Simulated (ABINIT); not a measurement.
**Run report: SnSeS, dielectric calculation (part 3 of 3)**

Continued. System: SnSeS (P3m1, 3 atoms in the cell). Method: Kohn-Sham DFT of a periodic cell, PBEsol, PseudoDojo NC SR PBEsol v0.4.1 standard, no spin polarisation (ABINIT 10.8.3); cutoff 1170.09 eV, 6×6×4 k-mesh, fixed occupations. The structure derives from a Materials Project entry. The settings are looser than a standard set-up, so the numbers are not reference values.

Geometry of the input (Å; fractional positions):
```
3.7404  0.0000  0.0000
-1.8702  3.2393  0.0000
0.0000  0.0000  6.1601
Sn 0.3333  0.6667  0.0078
Se 0.0000  0.0000  0.7478
S  0.6667  0.3333  0.2444
```

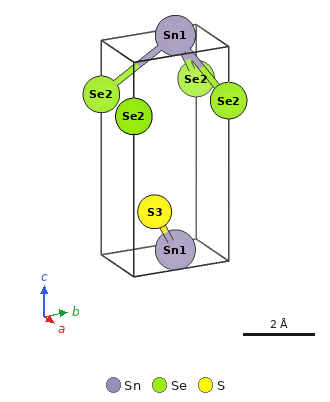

The structure (ball-and-stick view of the cell of the calculation, seen slightly off an axis; atoms are numbered from 1 in the order of the input). An atom can appear more than once, as a periodic image.

**Log, continued**
```
     iter   2DEtotal(Ha)        deltaE(Ha) residm    vres2
-ETOT  1  -23.067624982488     -2.307E+01 1.247E-01 0.000E+00
 ETOT  2  -23.141870763171     -7.425E-02 2.157E-02 0.000E+00
 ETOT  3  -23.145273092542     -3.402E-03 7.004E-04 0.000E+00
 ETOT  4  -23.145538556522     -2.655E-04 2.795E-04 0.000E+00
 ETOT  5  -23.145563365152     -2.481E-05 8.234E-06 0.000E+00
 ETOT  6  -23.145565922404     -2.557E-06 4.290E-06 0.000E+00
 ETOT  7  -23.145566206470     -2.841E-07 1.325E-07 0.000E+00
 ETOT  8  -23.145566239468     -3.300E-08 7.294E-08 0.000E+00
 ETOT  9  -23.145566243456     -3.989E-09 2.238E-09 0.000E+00
 ETOT 10  -23.145566243950     -4.933E-10 1.268E-09 0.000E+00
 ETOT 11  -23.145566244012     -6.229E-11 3.861E-11 0.000E+00
 ETOT 12  -23.145566244020     -7.962E-12 2.229E-11 0.000E+00
 ETOT 13  -23.145566244021     -1.016E-12 6.733E-13 0.000E+00
 ETOT 14  -23.145566244021     -1.350E-13 3.944E-13 0.000E+00
 ETOT 15  -23.145566244021      0.000E+00 1.181E-14 0.000E+00
 ETOT 16  -23.145566244021      3.553E-15 7.011E-15 0.000E+00
 ETOT 17  -23.145566244021     -1.066E-14 2.079E-16 0.000E+00
 ETOT 18  -23.145566244021     -1.066E-14 1.251E-16 0.000E+00
 ETOT 19  -23.145566244021      1.066E-14 3.669E-18 0.000E+00
 ETOT 20  -23.145566244021     -7.105E-15 2.240E-18 0.000E+00
 ETOT 21  -23.145566244021      0.000E+00 9.908E-19 0.000E+00

 At SCF step   21   max residual=  9.91E-19 < tolwfr=  1.00E-18 =>converged.
================================================================================

 ----iterations are completed or convergence reached----

 Mean square residual over all n,k,spin=   52.823E-20; max=  99.084E-20
 dfpt_looppert : ek2=    2.0976061943E+01
          f-sum rule ratio=    9.9968974872E-01 (note : ecutsm/=0)
 Expectation of eigenvalue derivatives (hartree) for nkpt=  72  k points:
  (in case of degenerate eigenvalues, averaged derivative)
 kpt#   1, nband= 18, wtk=  0.01389, kpt=  0.0000  0.0000  0.1250 (reduced coord)
   0.00000    0.00000    0.00000    0.00000    0.00000    0.00000    0.00000    0.00001
  -0.00000   -0.00000    0.01084   -0.02391    0.05963   -0.00193   -0.00193   -0.17468
   0.00580    0.00580
 prteigrs : prtvol=0 or 1, do not print more k-points.

 2DEtotal=   -0.2314556624E+02 Ha. Also 2DEtotal=   -0.629822942948E+03 eV
    (  non-var. 2DEtotal :   -2.3145566242E+01 Ha)
================================================================================

 ---- first-order wavefunction calculations are completed ----

 Total localisation tensor (bohr^2) in cartesian coordinates
  WARNING : still subject to testing - especially symmetries.
      direction              matrix element
   alpha     beta       real part   imaginary part
     1        1       1.9992352871    0.0000000000
     1        2      -0.6925554186   -0.0000000000
     1        3       0.0000000000    0.0000000000
     2        1      -0.6925554186   -0.0000000000
     2        2       1.1995411751    0.0000000000
     2        3       0.0000000000    0.0000000000
     3        1       0.0000000000    0.0000000000
     3        2       0.0000000000    0.0000000000
     3        3       1.0783083384    0.0000000000

 respfn : d/dk was computed, but no 2DTE, so no DDB output.

================================================================================
== DATASET  3 ==================================================================

--- !DatasetInfo
iteration_state: {dtset: 3, }
dimensions: {natom: 3, nkpt: 72, mband: 18, nsppol: 1, nspinor: 1, nspden: 1, mpw: 6826, }
cutoff_energies: {ecut:  43.0, pawecutdg:  -1.0, }
electrons: {nelect:   3.60000000E+01, charge:   0.00000000E+00, occopt:   1.00000000E+00, tsmear:   1.00000000E-02, }
meta: {optdriver: 1, rfelfd: 3, }
...

 mkfilename : getwfk/=0, take file _WFK from output of DATASET   1.

 mkfilename : getddk/=0, take file _1WF from output of DATASET   2.

 Real(R)+Recip(G) space primitive vectors, cartesian coordinates (Bohr,Bohr^-1):
 R(1)=  7.0683639  0.0000000  0.0000000  G(1)=  0.1414755  0.0816809  0.0000000
 R(2)= -3.5341819  6.1213827  0.0000000  G(2)=  0.0000000  0.1633618  0.0000000
 R(3)=  0.0000000  0.0000000 11.6408351  G(3)=  0.0000000  0.0000000  0.0859045
 Unit cell volume ucvol=  5.0367752E+02 bohr^3
 Angles (23,13,12)=  9.00000000E+01  9.00000000E+01  1.20000000E+02 degrees
 setup1 : take into account q-point for computing boxcut.

 getcut: wavevector=  0.0000  0.0000  0.0000  ngfft=  45  45  72
         ecut(hartree)=     43.000   => boxcut(ratio)=   2.09531
--------------------------------------------------------------------------------

 ==>  initialize data related to q vector <==

 The list of irreducible perturbations for this q vector is:
    1)    idir= 1    ipert=   5
    2)    idir= 3    ipert=   5

================================================================================

 The perturbation idir=   2  ipert=   5 is
 symmetric of a previously calculated perturbation.
 So, its SCF calculation is not needed.

--------------------------------------------------------------------------------
 Perturbation wavevector (in red.coord.)   0.000000  0.000000  0.000000
 Perturbation : homogeneous electric field along direction   1
 The set of symmetries contains only one element for this perturbation.
 symkpt : not enough symmetry to change the number of k points.

--------------------------------------------------------------------------------

--------------------------------------------------------------------------------

 Initialisation of the first-order wave-functions :
  ireadwf=   0

--- !BeginCycle
iteration_state: {dtset: 3, }
solver: {iscf: 7, nstep: 80, nline: 4, wfoptalg: 0, }
tolerances: {tolvrs: 1.00E-08, }
...

     iter   2DEtotal(Ha)        deltaE(Ha) residm    vres2
-ETOT  1  -407.42380950457     -4.074E+02 5.401E+01 8.939E+04
 ETOT  2  -440.86488216571     -3.344E+01 2.267E+01 1.132E+04
 ETOT  3  -445.65828100271     -4.793E+00 1.341E+00 5.113E+02
 ETOT  4  -446.01492383531     -3.566E-01 3.136E-01 9.434E+01
 ETOT  5  -446.06375944304     -4.884E-02 3.378E-02 1.710E+01
 ETOT  6  -446.07173069206     -7.971E-03 9.384E-03 2.352E+00
 ETOT  7  -446.07321946375     -1.489E-03 1.193E-03 6.191E-02
 ETOT  8  -446.07345075031     -2.313E-04 3.246E-04 3.242E-02
 ETOT  9  -446.07349813838     -4.739E-05 4.127E-05 5.249E-04
 ETOT 10  -446.07350674796     -8.610E-06 1.161E-05 7.006E-04
 ETOT 11  -446.07350852578     -1.778E-06 1.540E-06 2.177E-05
 ETOT 12  -446.07350887143     -3.456E-07 4.197E-07 5.499E-06
 ETOT 13  -446.07350894084     -6.941E-08 6.526E-08 2.840E-06
 ETOT 14  -446.07350895518     -1.434E-08 1.790E-08 1.504E-07
 ETOT 15  -446.07350895793     -2.745E-09 2.751E-09 9.071E-07
 ETOT 16  -446.07350895860     -6.680E-10 7.752E-10 2.241E-07
 ETOT 17  -446.07350895871     -1.156E-10 1.197E-10 2.392E-07
 ETOT 18  -446.07350895875     -3.769E-11 3.285E-11 9.754E-08
 ETOT 19  -446.07350895877     -1.444E-11 5.742E-12 1.763E-08
 ETOT 20  -446.07350895877     -4.150E-12 1.227E-12 5.928E-10

 At SCF step   20       vres2   =  5.93E-10 < tolvrs=  1.00E-08 =>converged.
-open ddk wf file :runo_DS2_1WF10
-open ddk wf file :runo_DS2_1WF11
-open ddk wf file :runo_DS2_1WF12
================================================================================

 ----iterations are completed or convergence reached----

 Mean square residual over all n,k,spin=   45.913E-16; max=  12.266E-13

 2DEtotal=   -0.4460735090E+03 Ha. Also 2DEtotal=   -0.121382785464E+05 eV
    (  non-var. 2DEtotal :   -4.4607350598E+02 Ha)

--------------------------------------------------------------------------------
 Perturbation wavevector (in red.coord.)   0.000000  0.000000  0.000000
 Perturbation : homogeneous electric field along direction   3
 The set of symmetries contains only one element for this perturbation.
 symkpt : not enough symmetry to change the number of k points.

--------------------------------------------------------------------------------

--------------------------------------------------------------------------------

 Initialisation of the first-order wave-functions :
  ireadwf=   0

--- !BeginCycle
iteration_state: {dtset: 3, }
solver: {iscf: 7, nstep: 80, nline: 4, wfoptalg: 0, }
tolerances: {tolvrs: 1.00E-08, }
...

     iter   2DEtotal(Ha)        deltaE(Ha) residm    vres2
-ETOT  1   23.537089565831      2.354E+01 1.222E+01 1.136E+06
 ETOT  2  -14.956212939608     -3.849E+01 1.434E+00 5.227E+05
 ETOT  3  -70.424801758556     -5.547E+01 2.316E-01 3.510E+03
 ETOT  4  -70.877206162661     -4.524E-01 3.677E-02 4.451E+02
 ETOT  5  -70.912123174014     -3.492E-02 2.666E-03 6.789E+01
 ETOT  6  -70.919493972345     -7.371E-03 5.880E-04 1.416E+00
 ETOT  7  -70.919748320482     -2.543E-04 9.928E-05 2.717E-01
 ETOT  8  -70.919793524756     -4.520E-05 1.668E-05 7.667E-02
 ETOT  9  -70.919802301098     -8.776E-06 2.313E-06 6.309E-04
 ETOT 10  -70.919802821048     -5.200E-07 5.230E-07 2.900E-05
 ETOT 11  -70.919802890264     -6.922E-08 6.860E-08 1.847E-06
 ETOT 12  -70.919802901257     -1.099E-08 1.490E-08 4.566E-07
 ETOT 13  -70.919802903061     -1.804E-09 1.986E-09 8.433E-08
 ETOT 14  -70.919802903366     -3.045E-10 4.325E-10 1.625E-08
 ETOT 15  -70.919802903415     -4.975E-11 5.863E-11 3.629E-10

 At SCF step   15       vres2   =  3.63E-10 < tolvrs=  1.00E-08 =>converged.
-open ddk wf file :runo_DS2_1WF10
-open ddk wf file :runo_DS2_1WF11
-open ddk wf file :runo_DS2_1WF12
================================================================================

 ----iterations are completed or convergence reached----

 Mean square residual over all n,k,spin=   13.827E-14; max=  58.632E-12

 2DEtotal=   -0.7091980290E+02 Ha. Also 2DEtotal=   -0.192982614929E+04 eV
    (  non-var. 2DEtotal :   -7.0919795504E+01 Ha)
================================================================================

 ---- first-order wavefunction calculations are completed ----

 ==> Compute Derivative Database <==
 The violation of the charge neutrality conditions
 by the effective charges is as follows :
    atom        electric field
 displacement     direction
       1               1       -0.324950        0.000000
       1               2        0.000000        0.000000
       1               3        0.000000        0.000000
       2               1        0.000000        0.000000
       2               2       -0.324950        0.000000
       2               3        0.000000        0.000000
       3               1        0.000000        0.000000
       3               2        0.000000        0.000000
       3               3        0.013560        0.000000

 Effective charge tensors after
 imposition of the charge neutrality (if requested by user),
 and eventual restriction to some part :
   atom    displacement
         1         1    5.114660E+00    0.000000E+00    0.000000E+00
         1         2   -7.630297E-16    5.114660E+00    0.000000E+00
         1         3    0.000000E+00    0.000000E+00    1.749699E+00
         2         1   -2.663923E+00    0.000000E+00    0.000000E+00
         2         2    1.855872E-15   -2.663923E+00    0.000000E+00
         2         3    0.000000E+00    0.000000E+00   -7.349257E-01
         3         1   -2.450737E+00    0.000000E+00    0.000000E+00
         3         2   -1.092843E-15   -2.450737E+00    0.000000E+00
         3         3    0.000000E+00    0.000000E+00   -1.014773E+00
 Now, the imaginary part of the dynamical matrix is zeroed

  Dielectric tensor, in cartesian coordinates,
     j1       j2             matrix element
  dir pert dir pert     real part    imaginary part

   1    5   1    5        11.5633835823        -0.0000000000

   2    5   2    5        11.5633835778        -0.0000000000

   3    5   3    5         7.0734199066        -0.0000000000

  Effective charges, in cartesian coordinates,
  (from electric field response)
   if specified in the inputs, charge neutrality has been imposed
     j1       j2             matrix element
  dir pert dir pert     real part    imaginary part

   1    1   1    5         5.1146603994         0.0000000000
   1    2   1    5        -2.6639232346         0.0000000000
   1    3   1    5        -2.4507371552         0.0000000000

   2    1   2    5         5.1146603994         0.0000000000
   2    2   2    5        -2.6639232346         0.0000000000
   2    3   2    5        -2.4507371552         0.0000000000

   3    1   3    5         1.7496987352         0.0000000000
   3    2   3    5        -0.7349257138         0.0000000000
   3    3   3    5        -1.0147730218         0.0000000000

== END DATASET(S) ==============================================================
================================================================================

 -outvars: echo values of variables after computation  --------
            acell      1.8897261259E+00  1.8897261259E+00  1.8897261259E+00 Bohr
           etotal1    -2.1079582449E+02
           etotal2    -2.3145566244E+01
           etotal3    -7.0919802903E+01
            fcart1    -9.7521461429E-27  1.6891212621E-26  1.4326654035E-05
                       9.7521461429E-27 -1.6891212621E-26 -2.7899165366E-04
                       0.0000000000E+00  0.0000000000E+00  2.6466499963E-04
            fcart3     0.0000000000E+00  0.0000000000E+00  0.0000000000E+00
                       0.0000000000E+00  0.0000000000E+00  0.0000000000E+00
                       0.0000000000E+00  0.0000000000E+00  0.0000000000E+00
            rprim      3.7404170900E+00  0.0000000000E+00  0.0000000000E+00
                      -1.8702085400E+00  3.2392962200E+00  0.0000000000E+00
                       0.0000000000E+00  0.0000000000E+00  6.1600646600E+00
           strten1    -1.0566976975E-06 -1.0566934488E-06  2.6886007545E-06
                       0.0000000000E+00  0.0000000000E+00 -1.5406034786E-11
           strten3     0.0000000000E+00  0.0000000000E+00  0.0000000000E+00
                       0.0000000000E+00  0.0000000000E+00  0.0000000000E+00
           xangst      3.3333334965E-09  2.1595308133E+00  4.7808200226E-02
                       0.0000000000E+00  0.0000000000E+00  4.6067337000E+00
                       1.8702085467E+00  1.0797654067E+00  1.5055288582E+00
             xred      3.3333333333E-01  6.6666666667E-01  7.7609900000E-03
                       0.0000000000E+00  0.0000000000E+00  7.4783853000E-01
                       6.6666666667E-01  3.3333333333E-01  2.4440147000E-01
 Calculation completed.
```

**File anaddb.abo**
```
.Version 10.8.3 of ANADDB
================================================================================

 -outvars_anaddb: echo values of input variables ----------------------

 Flags :
     dieflag         2
 Miscellaneous information :
         asr         2

================================================================================

 read the DDB information and perform some checks

  ==== Info on the Cryst% object ====
 Real(R)+Recip(G) space primitive vectors, cartesian coordinates (Bohr,Bohr^-1):
 R(1)=  7.0683639  0.0000000  0.0000000  G(1)=  0.1414755  0.0816809  0.0000000
 R(2)= -3.5341819  6.1213827  0.0000000  G(2)=  0.0000000  0.1633618  0.0000000
 R(3)=  0.0000000  0.0000000 11.6408351  G(3)=  0.0000000  0.0000000  0.0859045
 Unit cell volume ucvol=  5.0367752E+02 bohr^3
 Angles (23,13,12)=  9.00000000E+01  9.00000000E+01  1.20000000E+02 degrees
 Time-reversal symmetry is present
 Reduced atomic positions [iatom, xred, symbol]:
    1)    0.3333333  0.6666667  0.0077610  Sn
    2)    0.0000000  0.0000000  0.7478385  Se
    3)    0.6666667  0.3333333  0.2444015   S

 DDB file with 3 blocks has been read.

================================================================================

 Dielectric Tensor and Effective Charges

 anaddb : Zero the imaginary part of the Dynamical Matrix at Gamma,
   and impose the ASR on the effective charges

 The violation of the charge neutrality conditions
 by the effective charges is as follows :
    atom        electric field
 displacement     direction
       1               1       -0.324950        0.000000
       1               2        0.000000        0.000000
       1               3        0.000000        0.000000
       2               1       -0.000000        0.000000
       2               2       -0.324950        0.000000
       2               3        0.000000        0.000000
       3               1        0.000000        0.000000
       3               2        0.000000        0.000000
       3               3        0.013560        0.000000

 Effective charge tensors after
 imposition of the charge neutrality (if requested by user),
 and eventual restriction to some part :
   atom    displacement
         1         1    5.114660E+00    0.000000E+00    0.000000E+00
         1         2   -1.556076E-16    5.114660E+00    0.000000E+00
         1         3    0.000000E+00    0.000000E+00    1.749699E+00
         2         1   -2.663923E+00    0.000000E+00    0.000000E+00
         2         2   -3.299757E-16   -2.663923E+00    0.000000E+00
         2         3    0.000000E+00    0.000000E+00   -7.349257E-01
         3         1   -2.450737E+00    0.000000E+00    0.000000E+00
         3         2    4.855833E-16   -2.450737E+00    0.000000E+00
         3         3    0.000000E+00    0.000000E+00   -1.014773E+00
 Now, the imaginary part of the dynamical matrix is zeroed

================================================================================

 anaddb : the run completed successfully.
```

Timing: the ABINIT run behind this (3 atoms in its input) needed 16 min on 4 MPI ranks of AMD EPYC 7R43 (Zen 3). The host was shared with other jobs, which can slow a run.
